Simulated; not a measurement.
Consider Cu2Se.

```
CELL_PARAMETERS angstrom
5.84000 0.00000 0.00000
0.00000 0.00000 -5.84000
0.00000 5.84000 0.00000
ATOMIC_POSITIONS crystal
Se 0.50000 0.50000 0.00000
Se 0.00000 0.50000 0.50000
Se 0.00000 0.00000 0.00000
Se 0.50000 0.00000 0.50000
Cu 0.00000 0.50000 0.00000
Cu 0.50000 0.50000 0.50000
Cu 0.50000 0.00000 0.00000
Cu 0.00000 0.00000 0.50000
Cu 0.25000 0.75000 0.25000
Cu 0.75000 0.75000 0.75000
Cu 0.75000 0.25000 0.25000
Cu 0.25000 0.25000 0.75000
```

Space group F-43m; computed pressure about −10 GPa in this cell.

Theory: Kohn-Sham DFT of a periodic cell, LDA, JTH PAW.

### What will maps of the valence pseudo-density and electron localisation function show?

Cu–Se (2.53 Å): the density is about 0.37 e/Å³ at the midpoint; the ELF is about 0.45 at the midpoint.
Cu–Se (2.92 Å): the density is about 0.2 e/Å³ at the midpoint; the ELF is about 0.30 at the midpoint and 0.15 at its lowest between the atoms.

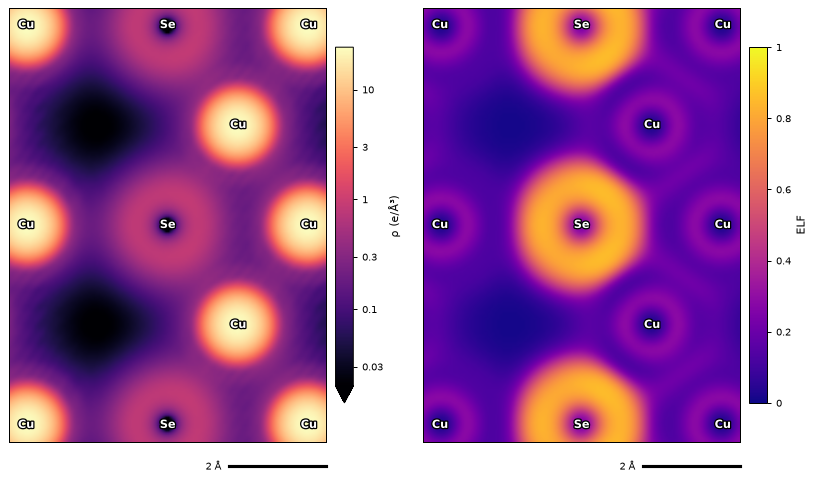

Computed valence pseudo-density and electron localisation function on the (110) plane of the conventional cell, in this order. 

Run time: the LDA single point behind this (3 atoms in its input) took 7.1 s (wall time) on 2 threads of Intel Xeon 6975P-C (Granite Rapids). Command: `dft run input.yaml --threads 2 --pin off --max-ram 5120MiB --backend cpu --events-out ev --progress --plain --runs-dir out`. The host was shared, so the time is rough. The program was a development build.
